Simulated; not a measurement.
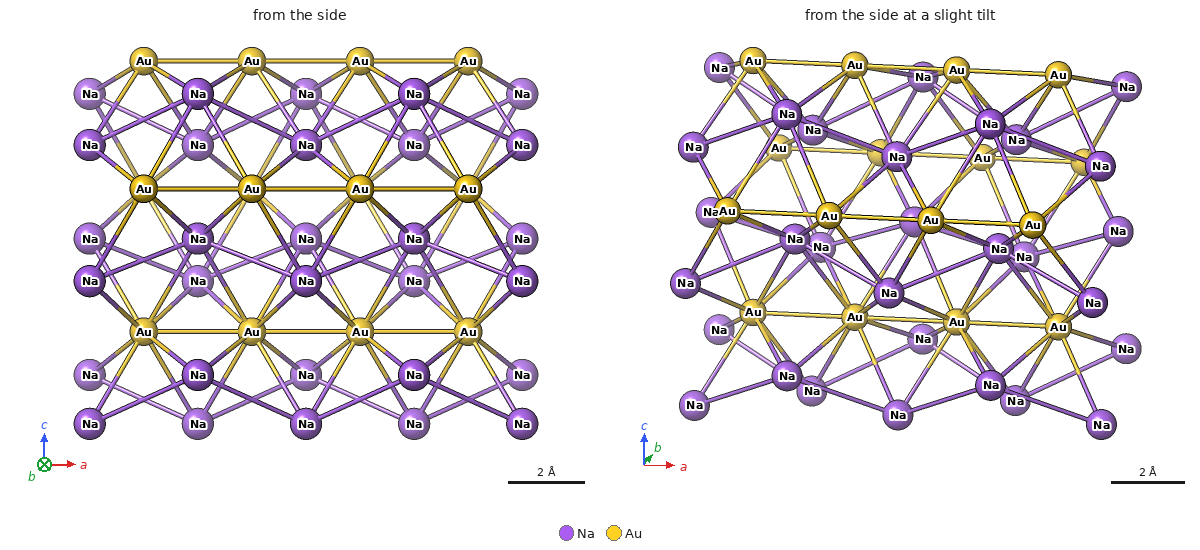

A ball-and-stick picture of a periodic slab, seen from the side and from the side at a slight tilt. The surface normal points up in side views; the vacuum is left out. 2×1 cells are drawn in the plane, with atoms at the edges repeated.

The cell holds 12 Na, 6 Au. The slab was cut from bulk Na2Au (I4/mcm).

> What do the upper and lower surfaces expose?

The top face ends in Au, the bottom face in Na. The faces differ, so the slab can carry a dipole.

> Read the thickness off the scale bar.

About 10 Å from the lowest to the highest atom.

> Give the sequence of planes from the top.

Nine planes: Au / Na / Na / Au / Na / Na / Au / Na / Na.

> What is the orientation of the surface?

(1 0 0).

Results below were computed with DFT PBE, scalar-relativistic, plane waves, PAW; the settings were wavefunction cutoff 420 eV, k-point mesh 6×5×1, Gaussian smearing of 0.1 eV, no spin polarisation.

> What work functions does the calculation give?

3.95 eV at the top and 2.75 eV at the bottom.

Origin of the cell: a structure as deposited in the Crystallography Open Database, from which, or from its relaxed cell, a slab was cut. The atoms were relaxed in a fixed cell with DFT PBE, scalar-relativistic, plane waves, PAW.

Run time: the PBE relaxation behind this (18 atoms in its input) took 5 min (wall time) on 4 threads of Arm Neoverse V1, with a peak memory of 3.3 GiB. Launch command: `dft run input.yaml --threads 4 --pin off --max-ram 10240MiB --backend cpu --events-out ev --progress --plain --runs-dir out`. The host was shared with other jobs. The program was a development build.
